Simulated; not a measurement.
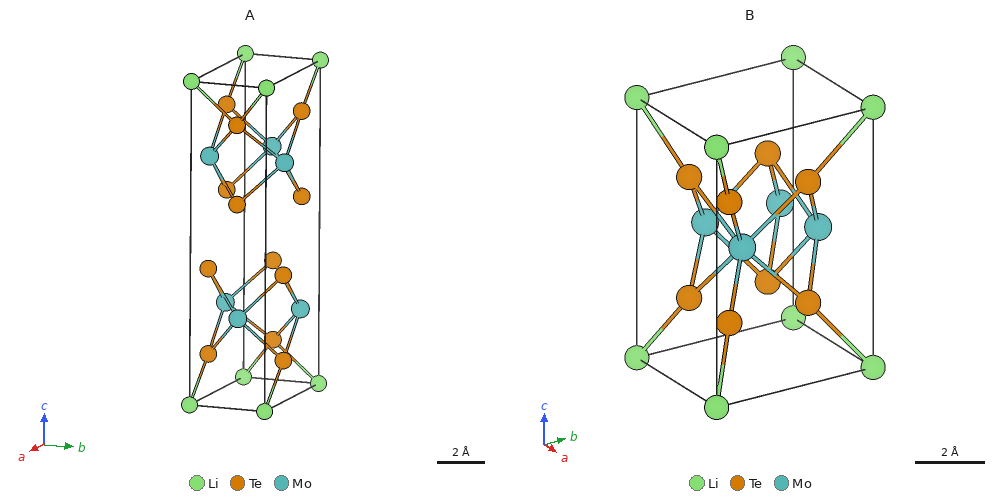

Two structures of LiTe8Mo4, each relaxed to rest (conventional cells in solid outline, small ones repeated, not to one scale). Method: DFT PBE+D3(BJ), scalar-relativistic, plane waves, PAW, without spin polarisation.

### What structure does each panel show?

A: 13 atoms a cell on a primitive monoclinic lattice, P2/m. B: 13 atoms a cell on a primitive hexagonal lattice, P-6m2.

### Which structure wins energetically, and by what margin?

A is lower, by 34 meV/atom at this level of theory (energies at zero smearing). Volumes: A 23.4, B 25.2 Å³/atom.

Time and hardware: of two timed runs behind this (PBE+D3(BJ) cell relaxation), the shorter took 2.6 min of wall time and the longer 12 min, on 2 threads of Intel Xeon Platinum 8488C (Sapphire Rapids). Shared hosts; development build.
